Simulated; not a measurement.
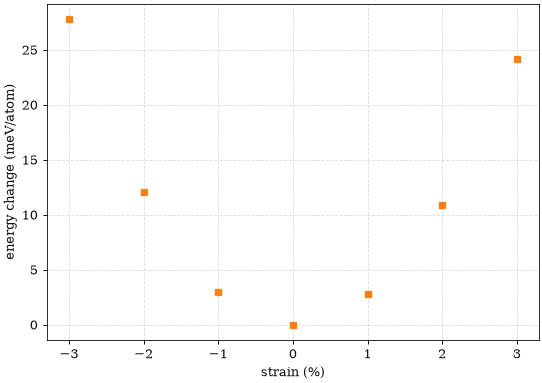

Plotted: energy change against strain.

Method: energy, stress and cell of a relaxed crystal along a series of strains, atoms and what the cell freedom names relaxed within the symmetry; stress is positive in compression; plane waves with PAW datasets, Γ-centred k mesh; energies extrapolated to zero smearing. Level: PBE, no spin polarisation.

**For which of these solids was it computed?**
A. WSe₂, P6_3/mmc (No. 194), 23.9 Å³/atom, strain kind isotropic
B. BiTe, Fm-3m (No. 225), 34.4 Å³/atom, strain kind isotropic
C. W, Im-3m (No. 229), 16.1 Å³/atom, strain kind isotropic

A, WSe₂: energy change from 0.00 meV/atom to 27.81 meV/atom. The others give: BiTe, energy change from 0 meV/atom to 107 meV/atom; W, energy change from 0 meV/atom to 136 meV/atom.

For WSe₂, limits of the calculation: weakly bound, no dispersion correction.

Time and hardware: 21 timed runs behind this (inputs of 2 to 6 atoms) took 2 to 47 s of wall time each (median 19 s), on one thread of Arm Neoverse V1 or Intel Xeon 6975P-C (Granite Rapids). The hosts were shared with other jobs. The program was a development build.
